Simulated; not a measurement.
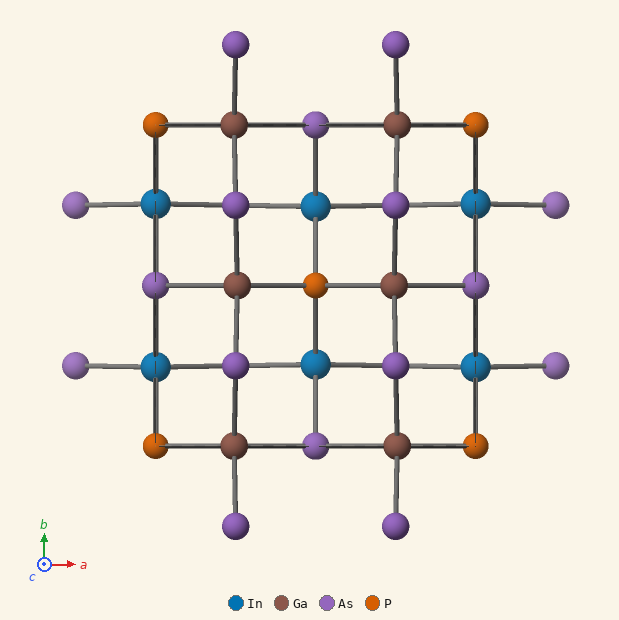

This ball-and-stick model is shown along the c axis. The solid box is one conventional unit cell, and 1×1×2 cells are shown. A few atoms beyond the faces are included.

Cell parameters: a = 8.192 Å, b = 8.221 Å, c = 5.851 Å, α = 90.00°, β = 90.00°, γ = 90.00°.

The composition is In2Ga2As3P.

What kind of lattice is this?

Answer. Base-centred orthorhombic.

Which atoms are bonded to As?

Answer. Two In and two Ga in a tetrahedral arrangement (about 2.6 Å to In, 2.5 Å to Ga).

Does the bonding give isolated units, chains, sheets or a framework?

Answer. The bonds build a three-dimensional framework.

The structure comes from a structure listed in the Materials Project, with elements exchanged, so it need not be a known form of the compound. Earlier steps of the study may have refined or changed the cell and positions. It was set up as input for a calculation with the program.

Run time: the run behind this (8 atoms in its input, 3 SCF iterations) was stopped at its time limit after 4 min of wall time on one thread of Arm Neoverse V1, with a peak memory of 0.71 GiB. The host was shared, so the time is rough. The program was a development build.
